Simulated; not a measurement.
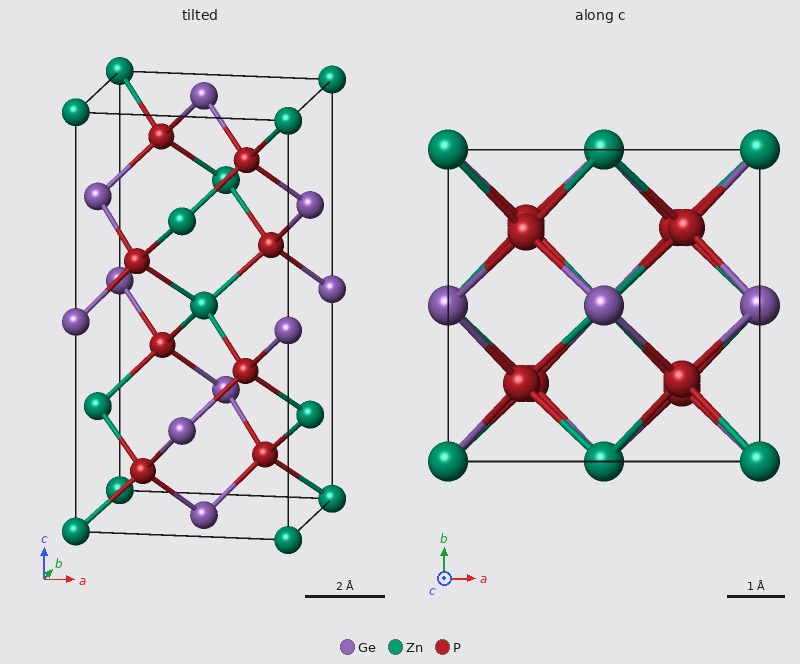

This ball-and-stick model is shown slightly off an axis and along the c axis. The conventional unit cell is drawn as a box. Cell: a = 5.52 Å, b = 5.52 Å, c = 10.89 Å, α = 90.00°, β = 90.00°, γ = 90.00°.

Provenance: a structure as deposited in the Crystallography Open Database, scaled to 103.6 % of the listed volume; not relaxed. The program was used for an electronic-structure calculation on it.

> Characterise what is shown.

The material is ZnGeP2. The lattice is body-centred tetragonal and the space group I-42d (No. 122). In terms of structure types, this is chalcopyrite. Counting shared atoms by their share gives 4 Zn, 4 Ge, 8 P, or 16 atoms. About every Ge there are four P in a tetrahedral arrangement at about 2.3 Å. Zn bonds to four P in a tetrahedral arrangement at about 2.4 Å. The coordination shell of P holds two Ge and two Zn in a tetrahedral arrangement (about 2.3 Å to Ge, 2.4 Å to Zn). The bonds build a three-dimensional framework.

Computational set-up: DFT, PAW plane waves, LDA, spin-orbit, plane waves to 420 eV, k-points about 0.26 Å⁻¹ apart, cold smearing of 0.011 eV, no moments seeded, so the run stays non-magnetic, spinor wavefunctions.

> Predict the gap.

A semiconductor at this level, with a gap of 1.02 eV on the k-mesh.

> How are the electrons shared out in a Bader analysis?

Zn +0.53 e; Ge +0.64 e; P -0.58 e.

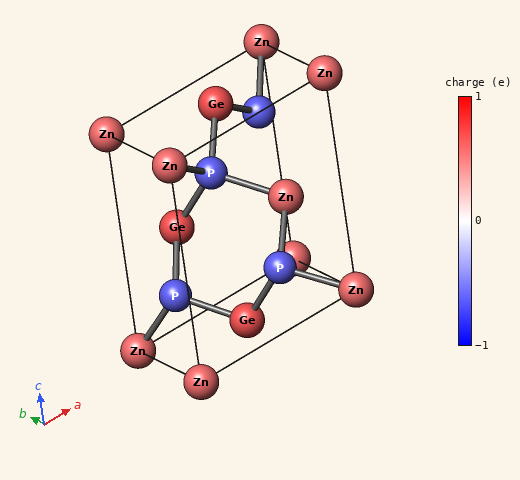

The atoms coloured by those charges. The run's cell of 8 atoms is drawn, so axes and origin can differ from the first picture.

> Are forces and stress small enough to call this relaxed?

No. The largest force is 0.65 eV/Å, on P. The pressure is -5.4 GPa, so the cell would contract.

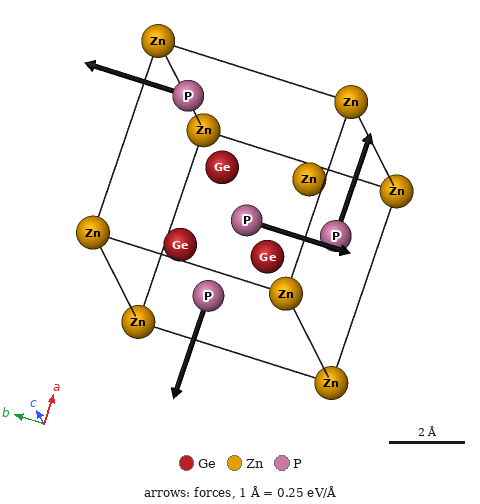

The forces as arrows. The run's cell of 8 atoms is drawn, so axes and origin can differ from the first picture.

Time and hardware: the run behind this (8 atoms in its input) needed 52 s on 4 threads (processor not recorded). The program was a development build.
